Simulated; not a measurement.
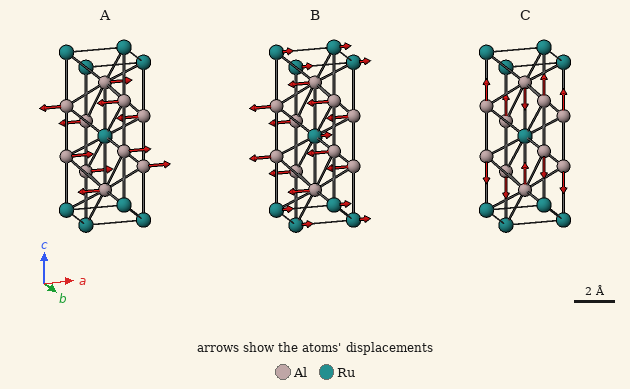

Three optical modes of a crystal of Al$_{2}$Ru at 0.98 times its rest volume at the zone centre, in no order (one member of each degenerate set). The red arrows are the displacements of the atoms (eigenvector over the root of the mass), of arbitrary overall length and sign. The picture is a ball-and-stick view of the conventional cell (2 times the calculation's cell), seen from a free direction. Lengths and directions refer to the drawn axes.

Method: DFT PBEsol, scalar-relativistic, plane waves, PAW. Set-up: plane-wave cutoff 420 eV; k-point mesh 18 × 18 × 18; occupations fermi dirac; smearing width 0.15 eV; no spin polarisation.

The frequencies depend somewhat on the k-mesh and the smearing.

Rank the modes by frequency, softest first.

B (271 cm⁻¹), A (343 cm⁻¹), C (455 cm⁻¹). B, E_u: The Al sublattice moves against the Ru sublattice, along a; the kinetic energy is shared as Al 65 %, Ru 35 %. A, E_g: The Ru atoms stay at rest; all motion is along a; atoms of one kind move against one another, with no net shift of their sublattice. C, A₁g: The Ru atoms stay at rest; all motion is along c; atoms of one kind move against one another, with no net shift of their sublattice. The crystal is metallic in this run.

The PBEsol phonon run behind this needed 4.4 min (wall time) on one thread of Intel Xeon Platinum 8259CL (Skylake/Cascade Lake), with a peak memory of 1.8 GiB. Launch command: `dft run input.yaml --threads 1 --pin off --max-ram 3072MiB --backend cpu --events-out ev --progress --plain --runs-dir out`. The host was shared, so the time is rough. The program was a development build.
